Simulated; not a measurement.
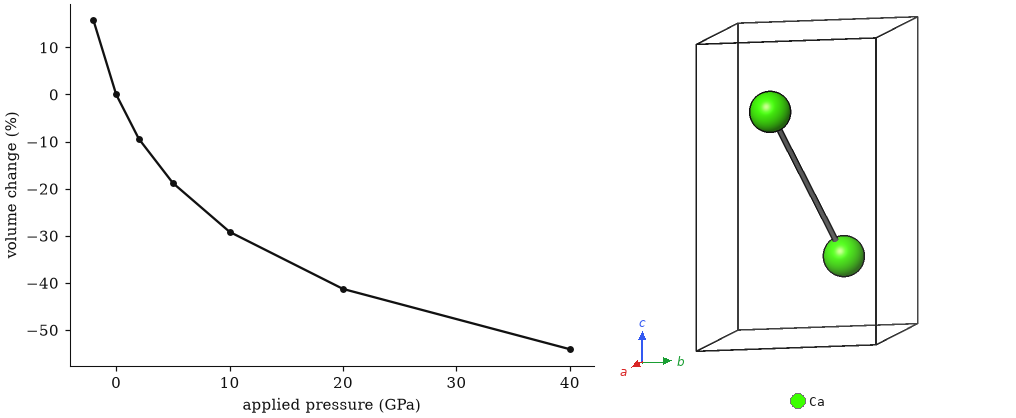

The picture above shows the volume change against applied pressure for Ca, space group P6_3/mmc (No. 194). The conventional cell is drawn beside the plot.

The given structure:
```yaml
crystal:
  lattice:
    - [1.95320, -3.38280, 0.00000]
    - [1.95320, 3.38280, 0.00000]
    - [0.00000, 0.00000, 6.41990]
  atoms:
    - { symbol: Ca, position: [0.83340, 0.16660, 0.25000] }
    - { symbol: Ca, position: [0.16660, 0.83340, 0.75000] }
```

Computed with an electronic-structure code: volume, enthalpy and cell of a crystal along a series of hydrostatic pressures at zero temperature, keeping its symmetry; changes are against the given cell; the k mesh follows the cell and the gap; plane waves with PAW datasets, Γ-centred k mesh; energies extrapolated to zero smearing. Level: PBE, no spin polarisation.

wave cutoff 420 eV; occupations Gaussian; k mesh at zero pressure 12×12×8; smearing width at zero pressure 0.1 eV.

From this curve and the settings, what does the calculation give for the change of a, change of c and enthalpy change at the same points?

The change of a falls from 5.18 % at applied pressure −2 GPa to −23.41 % at 40 GPa. The change of c falls from 4.61 % at applied pressure −2 GPa to −21.73 % at 40 GPa. The enthalpy change rises from −0.57 eV/atom at applied pressure −2 GPa to 6.61 eV/atom at 40 GPa.

```
applied pressure (GPa)  change of a (%)  change of c (%)  enthalpy change (eV/atom)
                    -2             5.18             4.61                      -0.57
                     0             0.00             0.00                       0.00
                     2            -3.38            -2.97                       0.50
                     5            -7.05            -6.02                       1.18
                    10           -11.23           -10.11                       2.18
                    20           -16.86           -15.07                       3.88
                    40           -23.41           -21.73                       6.61
```

Timing: 7 timed runs behind this (inputs of 2 atoms) took 19 to 31 s of wall time each (median 27 s), on 1 to 2 threads of Arm Neoverse V2 (where recorded). For example: PBE cell relaxation, 21 s on 2 threads. Launch command of the longest: `dft run input.yaml --threads 1 --pin off --max-ram 1331MiB --backend cpu --events-out ev --progress --plain --runs-dir out`. Some hosts were shared with other jobs. The program was a development build.
